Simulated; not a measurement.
Geometry relaxation, with input and output: Zr$_{3}$N$_{4}$ (part 2 of 2)

Continued. System: Zr$_{3}$N$_{4}$ (I-43d, 14 atoms in the cell). Method: DFT PBE, scalar-relativistic, plane waves, PAW, no spin polarisation; cutoff 420 eV, 6×6×6 k-mesh, Gaussian smearing of 0.02 eV. The structure derives from an entry of the Crystallography Open Database. It belongs to a series of runs on one base structure; here: structure reported for this formula (I-43d, No. 220).

**Output, continued**
```
  k-point 1: bands = ["-32.7826", "-32.6665", "-32.6623", "-32.6619", "-32.6191", "-32.6165", "-11.3273", "-11.3177", "-11.2628", "-11.2361", "-11.1172", "-11.1153", "-11.0557", "-10.8251", "-10.7618", "-10.7148", "-10.6172", "-10.5738", "-10.5291", "-10.4815", "-10.4808", "-10.4507", "-10.4349", "-10.4242", "0.8968", "1.8195", "3.0343", "3.0560", "3.1049", "3.1270", "3.1855", "3.1982", "9.9834", "10.1926", "10.5250", "10.6969", "10.8204", "11.2797", "11.3264", "11.5873", "12.4345", "12.4881", "12.6254", "13.1676", "13.3654", "13.3813", "13.3813", "14.0683", "14.1077", "14.1717", "14.2982", "14.3342", "14.5885", "15.4263", "15.6352", "15.8069", "16.9755", "17.0422", "17.5255", "17.5380", "17.6373", "18.8979", "19.0043", "19.0585", "20.0721", "20.1103", "20.2128", "20.5310", "20.6002", "20.8480"]
  k-point 2: bands = ["-32.7559", "-32.6869", "-32.6648", "-32.6641", "-32.6209", "-32.6170", "-11.3396", "-11.3357", "-11.2097", "-11.1833", "-11.1062", "-11.0014", "-10.9212", "-10.8840", "-10.7896", "-10.7393", "-10.6994", "-10.5677", "-10.5582", "-10.5468", "-10.5369", "-10.4626", "-10.4409", "-10.4279", "1.3803", "2.0268", "2.6631", "2.7658", "2.9754", "2.9855", "3.1421", "3.1665", "10.1107", "10.4329", "10.9829", "11.0567", "11.1264", "11.6524", "11.7755", "11.7986", "12.1654", "12.1968", "12.4981", "13.0703", "13.1730", "13.2863", "13.3517", "13.5960", "13.8506", "13.8773", "13.9330", "14.0131", "14.6217", "14.7306", "14.9825", "15.4606", "17.6267", "17.7337", "17.8797", "18.1443", "18.3024", "18.7663", "19.1073", "19.4626", "19.8491", "20.1068", "20.1805", "20.3671", "20.6009", "20.6819"]
  k-point 15: bands = ["-32.6685", "-32.6685", "-32.6685", "-32.6685", "-32.6685", "-32.6685", "-11.1128", "-11.1128", "-11.1128", "-11.1128", "-11.1128", "-11.1128", "-11.0105", "-11.0105", "-10.6212", "-10.6212", "-10.6212", "-10.6212", "-10.6033", "-10.6033", "-10.6033", "-10.6033", "-10.6033", "-10.6033", "2.3763", "2.3763", "2.3763", "2.3763", "2.3763", "2.3763", "3.5229", "3.5229", "10.9192", "10.9192", "10.9192", "10.9192", "10.9192", "10.9192", "11.7202", "11.7202", "11.7202", "11.7202", "11.7202", "11.7202", "13.4893", "13.4893", "13.4893", "13.4893", "13.4893", "13.4893", "14.2238", "14.2238", "15.3949", "15.3949", "15.3949", "15.3949", "19.1194", "19.1194", "19.1194", "19.1194", "19.1194", "19.1194", "19.4890", "19.4890", "19.9964", "19.9964", "19.9964", "19.9964", "20.3172", "20.3172"]
--- Relaxed structure (3 steps of the walk, 3 accepted, 1 SCFs on fresh bases) ---
  F+E_penalty+E_count = -28195.88493586 eV   max|allowed force component| = 1.139e-3 eV/Å   (the final SCF, on the basis selected at the relaxed cell)
  cell:  # Å, volume = 155.9996 Å³
    - [-3.391208773549565, 3.391208773549565, 3.391208773549565]
    - [3.391208773549565, -3.391208773549565, 3.391208773549565]
    - [3.391208773549565, 3.391208773549565, -3.391208773549565]
  atoms:
    - { symbol: Zr, position: [0.25, 0.625, 0.37500000000000006] }
    - { symbol: Zr, position: [0.37500000000000006, 0.25, 0.625] }
    - { symbol: Zr, position: [0.7500000000000001, 0.8750000000000001, 0.125] }
    - { symbol: Zr, position: [0.125, 0.7500000000000001, 0.8750000000000001] }
    - { symbol: Zr, position: [0.625, 0.37500000000000006, 0.25] }
    - { symbol: Zr, position: [0.8750000000000001, 0.125, 0.7500000000000001] }
    - { symbol: N, position: [0.13405476376882905, 0.13405476376882905, 0.13405476376882905] }
    - { symbol: N, position: [0.865945236231171, 0.5, 0.0] }
    - { symbol: N, position: [0.5, 0.0, 0.3659452362311709] }
    - { symbol: N, position: [0.0, 0.865945236231171, 0.5] }
    - { symbol: N, position: [0.3659452362311709, 0.5, 0.0] }
    - { symbol: N, position: [0.6340547637688292, 0.6340547637688292, 0.6340547637688292] }
    - { symbol: N, position: [0.0, 0.3659452362311709, 0.5] }
    - { symbol: N, position: [0.5, 0.0, 0.865945236231171] }
```

**Trajectory as extended XYZ (Å, eV, eV/Å), 4 frames, from step=1 to step=4**
```
14
Lattice="-3.3907 3.3907 3.3907 3.3907 -3.3907 3.3907 3.3907 3.3907 -3.3907" Properties=species:S:1:pos:R:3:forces:R:3 step=1 energy=-28195.88503 pressure_GPa=0.09
Zr    2.5431    0.0000    1.6954    0.0000   0.0000   0.0000
Zr    1.6954    2.5431    0.0000    0.0000   0.0000   0.0000
Zr    0.8477    0.0000    5.0861    0.0000   0.0000   0.0000
Zr    5.0861    0.8477    0.0000    0.0000   0.0000   0.0000
Zr    0.0000    1.6954    2.5431    0.0000   0.0000   0.0000
Zr    0.0000    5.0861    0.8477    0.0000   0.0000   0.0000
N     0.4547    0.4547    0.4547   -0.0005  -0.0005  -0.0005
N    -1.2406    1.2406    4.6314   -0.0005   0.0005   0.0005
N    -0.4547    2.9360    0.4547    0.0005   0.0005  -0.0005
N     4.6314   -1.2406    1.2406    0.0005  -0.0005   0.0005
N     0.4547   -0.4547    2.9360   -0.0005   0.0005   0.0005
N     2.1501    2.1501    2.1501   -0.0005  -0.0005  -0.0005
N     2.9360    0.4547   -0.4547    0.0005  -0.0005   0.0005
N     1.2406    4.6314   -1.2406    0.0005   0.0005  -0.0005
14
Lattice="-3.3914 3.3914 3.3914 3.3914 -3.3914 3.3914 3.3914 3.3914 -3.3914" Properties=species:S:1:pos:R:3:forces:R:3 step=2 energy=-28195.88475 pressure_GPa=-0.06
Zr    2.5436    0.0000    1.6957    0.0000   0.0000   0.0000
Zr    1.6957    2.5436    0.0000    0.0000   0.0000   0.0000
Zr    0.8479    0.0000    5.0872    0.0000   0.0000   0.0000
Zr    5.0872    0.8479    0.0000    0.0000   0.0000   0.0000
Zr    0.0000    1.6957    2.5436    0.0000   0.0000   0.0000
Zr    0.0000    5.0872    0.8479    0.0000   0.0000   0.0000
N     0.4546    0.4546    0.4546   -0.0018  -0.0018  -0.0018
N    -1.2411    1.2411    4.6325   -0.0018   0.0018   0.0018
N    -0.4546    2.9368    0.4546    0.0018   0.0018  -0.0018
N     4.6325   -1.2411    1.2411    0.0018  -0.0018   0.0018
N     0.4546   -0.4546    2.9368   -0.0018   0.0018   0.0018
N     2.1504    2.1504    2.1504   -0.0018  -0.0018  -0.0018
N     2.9368    0.4546   -0.4546    0.0018  -0.0018   0.0018
N     1.2411    4.6325   -1.2411    0.0018   0.0018  -0.0018
14
Lattice="-3.3912 3.3912 3.3912 3.3912 -3.3912 3.3912 3.3912 3.3912 -3.3912" Properties=species:S:1:pos:R:3:forces:R:3 step=3 energy=-28195.88486 pressure_GPa=-0.01
Zr    2.5434    0.0000    1.6956    0.0000   0.0000   0.0000
Zr    1.6956    2.5434    0.0000    0.0000   0.0000   0.0000
Zr    0.8478    0.0000    5.0868    0.0000   0.0000   0.0000
Zr    5.0868    0.8478    0.0000    0.0000   0.0000   0.0000
Zr    0.0000    1.6956    2.5434    0.0000   0.0000   0.0000
Zr    0.0000    5.0868    0.8478    0.0000   0.0000   0.0000
N     0.4546    0.4546    0.4546   -0.0011  -0.0011  -0.0011
N    -1.2410    1.2410    4.6322   -0.0011   0.0011   0.0011
N    -0.4546    2.9366    0.4546    0.0011   0.0011  -0.0011
N     4.6322   -1.2410    1.2410    0.0011  -0.0011   0.0011
N     0.4546   -0.4546    2.9366   -0.0011   0.0011   0.0011
N     2.1502    2.1502    2.1502   -0.0011  -0.0011  -0.0011
N     2.9366    0.4546   -0.4546    0.0011  -0.0011   0.0011
N     1.2410    4.6322   -1.2410    0.0011   0.0011  -0.0011
14
Lattice="-3.3912 3.3912 3.3912 3.3912 -3.3912 3.3912 3.3912 3.3912 -3.3912" Properties=species:S:1:pos:R:3:forces:R:3 step=4 energy=-28195.88494 pressure_GPa=-0.01
Zr    2.5434    0.0000    1.6956    0.0000   0.0000   0.0000
Zr    1.6956    2.5434    0.0000    0.0000   0.0000   0.0000
Zr    0.8478    0.0000    5.0868    0.0000   0.0000   0.0000
Zr    5.0868    0.8478    0.0000    0.0000   0.0000   0.0000
Zr    0.0000    1.6956    2.5434    0.0000   0.0000   0.0000
Zr    0.0000    5.0868    0.8478    0.0000   0.0000   0.0000
N     0.4546    0.4546    0.4546   -0.0011  -0.0011  -0.0011
N    -1.2410    1.2410    4.6322   -0.0011   0.0011   0.0011
N    -0.4546    2.9366    0.4546    0.0011   0.0011  -0.0011
N     4.6322   -1.2410    1.2410    0.0011  -0.0011   0.0011
N     0.4546   -0.4546    2.9366   -0.0011   0.0011   0.0011
N     2.1502    2.1502    2.1502   -0.0011  -0.0011  -0.0011
N     2.9366    0.4546   -0.4546    0.0011  -0.0011   0.0011
N     1.2410    4.6322   -1.2410    0.0011   0.0011  -0.0011
```

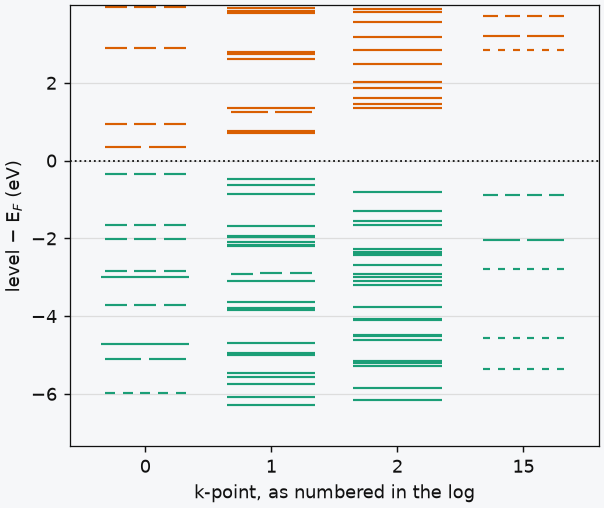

Fig. 1: Kohn–Sham levels near the Fermi level (dotted) at the few k-points that the log prints; levels within 0.02 eV of each other stand side by side. Among these points the highest filled and lowest empty levels are 0.70 eV apart, which is the gap on the mesh.

This output came from the following input.

**Input**
```yaml
crystal:
  lattice:
    - [-3.3907375838, 3.3907375838, 3.3907375838]
    - [3.3907375838, -3.3907375838, 3.3907375838]
    - [3.3907375838, 3.3907375838, -3.3907375838]
  atoms:
    - { symbol: Zr, position: [0.25, 0.625, 0.375] }
    - { symbol: Zr, position: [0.375, 0.25, 0.625] }
    - { symbol: Zr, position: [0.75, 0.875, 0.125] }
    - { symbol: Zr, position: [0.125, 0.75, 0.875] }
    - { symbol: Zr, position: [0.625, 0.375, 0.25] }
    - { symbol: Zr, position: [0.875, 0.125, 0.75] }
    - { symbol: "N", position: [0.1341096093, 0.1341096093, 0.1341096093] }
    - { symbol: "N", position: [0.8658903907, 0.5, 0.0] }
    - { symbol: "N", position: [0.5, 0.0, 0.3658903907] }
    - { symbol: "N", position: [0.0, 0.8658903907, 0.5] }
    - { symbol: "N", position: [0.3658903907, 0.5, 0.0] }
    - { symbol: "N", position: [0.6341096093, 0.6341096093, 0.6341096093] }
    - { symbol: "N", position: [0.0, 0.3658903907, 0.5] }
    - { symbol: "N", position: [0.5, 0.0, 0.8658903907] }
basis:
  ecutwfc: 420
kpoints:
  mp_grid: { grid: [6, 6, 6] }
hamiltonian:
  xc: pbe
scf:
  occupations: { method: gaussian, width: 0.02 }
output:
  forces: true
  stress: true
  eigenvalues: true
relax:
  adjacent_minimum: "off"
  f_tol: 0.01
  max_steps: 80
  cell: { stress_tol: 0.05 }
```

Launched with:
```bash
dft run input.yaml --threads 1 --pin off --max-ram 2560MiB --backend cpu --events-out ev --progress --plain --runs-dir out
```

**Key numbers**

- outcome: converged
- space group (tolerance 0.01 Å): I-43d (220)
- electrons treated: 112
- free energy: −28195.8849 eV
- Fermi energy: 16.275 eV
- gap on the k-point mesh: 0.70 eV
- pressure: −0.01 GPa
- final volume: 156.00 Å³
- largest force (length of the vector) at the end: 0.002 eV/Å
- final cell: a = 5.874 Å, b = 5.874 Å, c = 5.874 Å, α = 109.47°, β = 109.47°, γ = 109.47°
- hardware: 1 thread of Arm Neoverse V2, 24 GiB of memory available, shared host
- wall time: 56 s
- peak memory: 0.44 GiB
